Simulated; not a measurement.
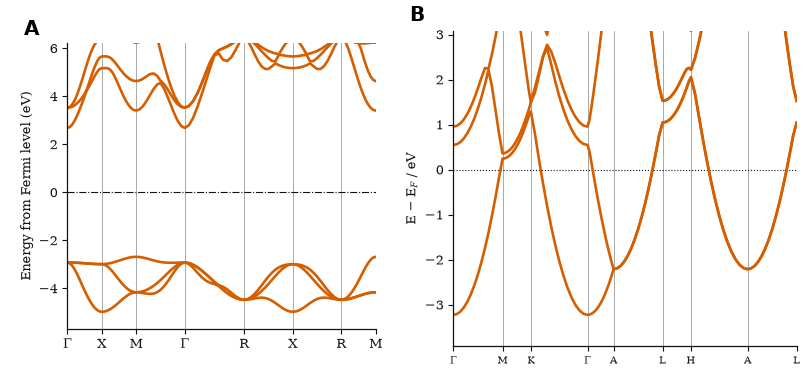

Two computed band structures (energies from the Fermi level, put mid-gap where there is a gap).

Question: Match each plot to its system.
1. KCl, space group Pm-3m (No. 221), 2 atoms in the cell; PBEsol, the program
2. Na, space group P6_3/mmc, 2 atoms in the cell; PBEsol, the program

Answer: A is 1 (KCl: gap 5.4 eV, path Γ–X–M–Γ–R–X–R–M); B is 2 (Na: metal, path Γ–M–K–Γ–A–L–H–A–L).

Cost: of two timed runs behind this, the shorter took 6 s of wall time and the longer 8.8 s, on one thread of Intel Xeon 6975P-C (Granite Rapids) or Intel Xeon Platinum 8375C (Ice Lake). Shared hosts; development build.
